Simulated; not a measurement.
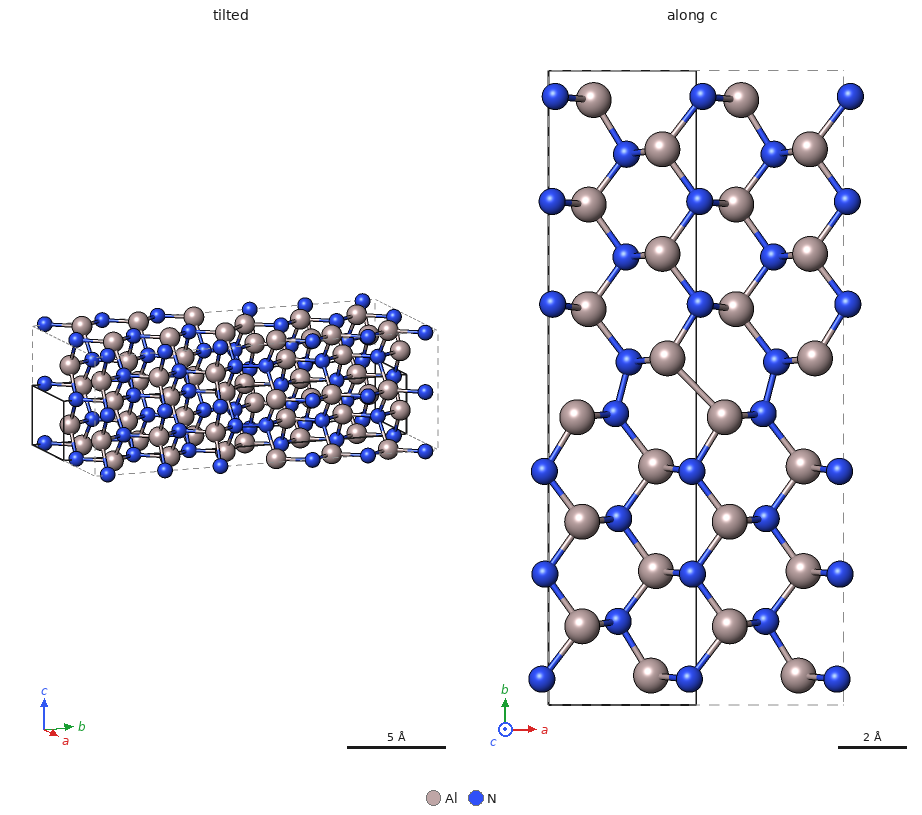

The image is a ball-and-stick drawing of a crystal, viewed slightly off an axis and along the c axis. Solid lines give the conventional unit cell, repeated here 2×1×2 times. Cell: a = 4.403 Å, b = 18.929 Å, c = 3.114 Å, α = 90.00°, β = 90.00°, γ = 90.00°.

Summary of the structure:

The compound is AlN. The lattice is primitive orthorhombic and the space group Pnnm (No. 58). In the cell are 12 Al, 12 N, which makes 12 formula units. Within bonding distance, the neighbour counts come to Al 4 and N 4.

The structure was taken from a structure based on an entry of the Materials Project. It was relaxed with DFT PBE, scalar-relativistic, plane waves, PAW under a constraint or pressure on the cell, so some stress remains.

Time and hardware: the PBE cell relaxation behind this needed 15 min of wall time on 2 threads of Intel Xeon at 2.5 GHz (Skylake/Cascade Lake). Shared host; development build.
